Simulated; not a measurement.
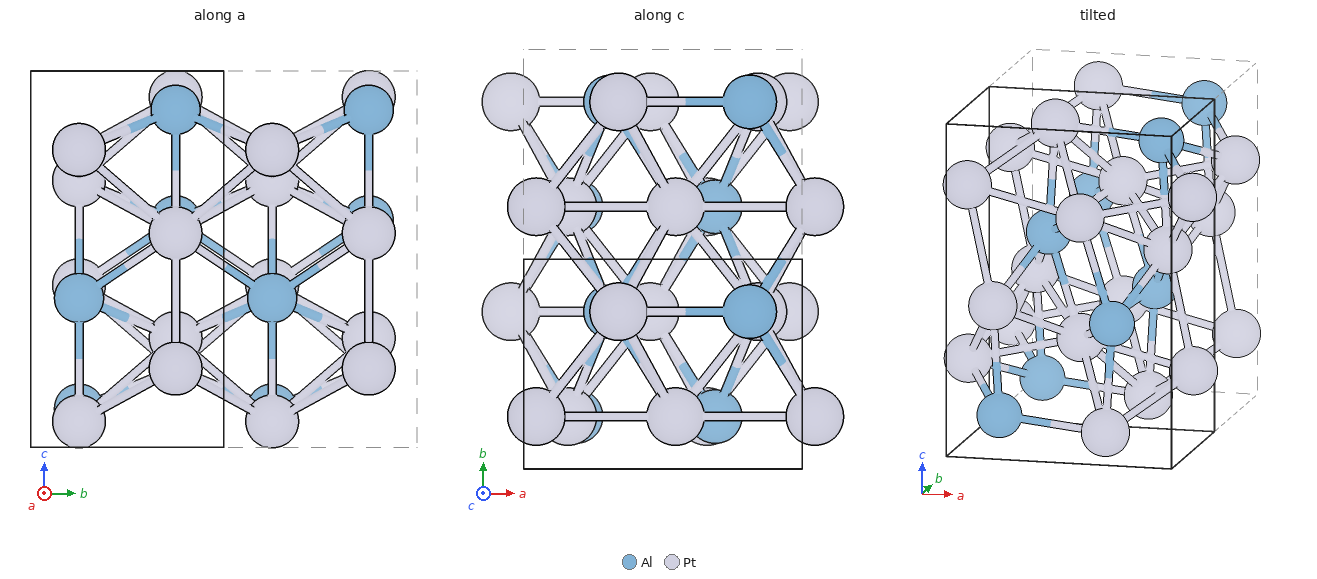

Ball-and-stick model, viewed along the a axis, along the c axis and slightly off an axis. A 1×2×1 array of cells is drawn; the conventional unit cell has the solid edges. Cell: a = 5.413 Å, b = 4.077 Å, c = 7.944 Å, α = 90.00°, β = 90.00°, γ = 90.00°.

Formula: AlPt2. It is primitive orthorhombic, space group Pnma (No. 62). One cell contains 4 Al, 8 Pt, 12 atoms in all.

The structure comes from a structure listed in the Materials Project. Earlier steps of the study may have refined or changed the cell and positions. It was set up as input for a calculation with the program.

The PBE cell relaxation behind this was stopped at its time limit after 13 min of wall time on 2 threads of AMD EPYC (Zen 3). Shared host; development build.
